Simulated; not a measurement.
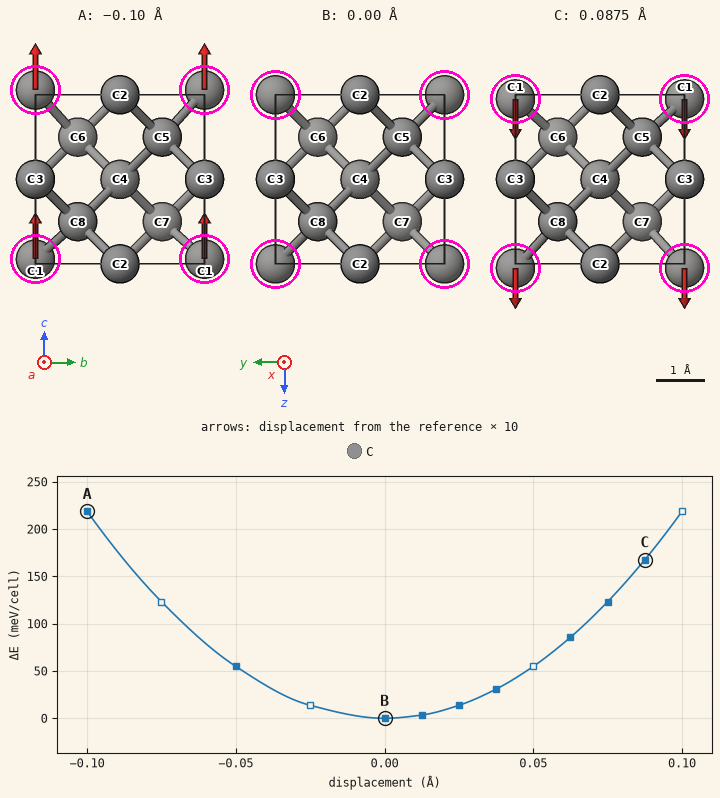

Energy scan for a crystal of C (Fd-3m), in which C1 (one in each cell of 8 atoms) is moved along Cartesian [0 0 1], all else fixed. The lettered frames are marked on the plot. Hollow markers are points alike by symmetry, not computed again. The picture is a ball-and-stick view of the cell of the calculation, seen along the a axis. The ringed atoms are those of the scanned coordinate. Red arrows: displacements from the reference.

The calculation used an electronic-structure code, DFT PBE, scalar-relativistic, plane waves, PAW. Settings: plane-wave cutoff 420 eV; k-point mesh 6 × 6 × 6; occupations gaussian; smearing width 0.05 eV; no spin polarisation. Energies (free energies at the smearing named) are counted from the relaxed crystal.

### Describe the profile.

Of the computed points the lowest is at the displacement 0.00 Å, 0.0 meV/cell. At the ends of the scan the energy is 218.7 meV/cell (−0.10 Å) and 218.7 meV/cell (0.10 Å). The curvature at zero is about 44 eV/Å². The well is symmetric. At the highest point the shortest interatomic distance is 1.49 Å, against 1.55 Å in the reference. The distortion takes the space group from Fd-3m to Cmm2.

The computed points:

| displacement (Å) | ΔE (meV/cell) |
| --- | --- |
| −0.1000 | 218.7 |
| −0.0750 | 123.2 |
| −0.0500 | 54.8 |
| −0.0250 | 13.7 |
| 0.0000 | 0.0 |
| 0.0125 | 3.4 |
| 0.0250 | 13.7 |
| 0.0375 | 30.9 |
| 0.0500 | 54.8 |
| 0.0625 | 85.6 |
| 0.0750 | 123.2 |
| 0.0875 | 167.6 |
| 0.1000 | 218.7 |

Points that are alike by symmetry were computed once.

Cost: 9 of the runs behind this (PBE single point; inputs of 8 atoms) needed 1.4 to 5.9 s of wall time each (median 4.6 s), on one thread of Arm Neoverse V2. Launch command: `dft run input.yaml --threads 1 --pin off --max-ram 2560MiB --backend cpu --events-out ev --progress --plain --runs-dir out`. The hosts were shared, and the program was a development build.
